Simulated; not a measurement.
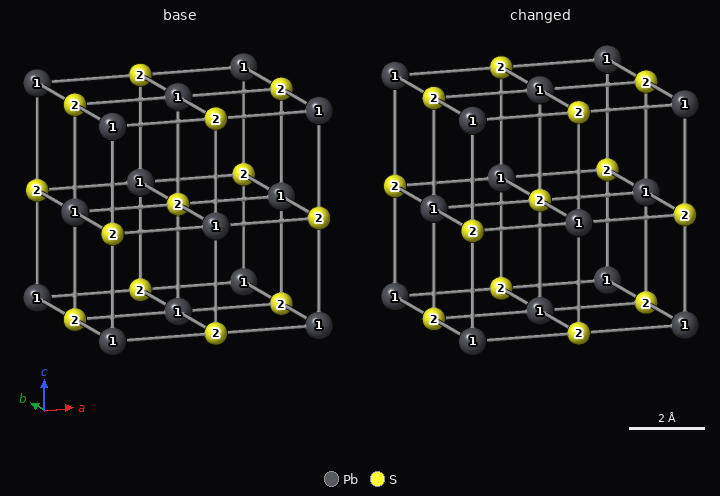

Left: a symmetric starting cell of PbS. Right: the same structure after one change, at the same scale. The picture is a ball-and-stick view of the conventional cell (4 times the calculation's cell), seen slightly off an axis. Lengths and directions refer to the drawn axes.

All numbers below come from DFT PBE, scalar-relativistic, plane waves, PAW. (plane-wave cutoff 420 eV; k-point mesh 10 × 10 × 10; occupations gaussian; smearing width 0.05 eV; no spin polarisation)

### Which change leads from the left to the right?

All lengths are scaled by +2.8 % (volume +8.7 %), the atoms keeping their fractional coordinates. No relaxation follows. The starting cell wasn't computed here and needn't be at equilibrium, so the pressure needn't be due to the change alone.

### How do the computed properties respond?

The pressure is −2.1 GPa (not all of it need come from the change, since the unchanged cell can be under pressure at this level too). All forces vanish by symmetry. Among the bonded contacts that change: Pb–S 2.965 → 3.049 Å. The space group stays Fm-3m (No. 225).

Cost: the PBE single point behind this (2 atoms in its input) needed 5.3 s on one thread (processor not recorded). Command: `dft run input.yaml --threads 1 --pin off --max-ram 1331MiB --backend cpu --events-out ev --progress --plain --runs-dir out`. The program was a development build.
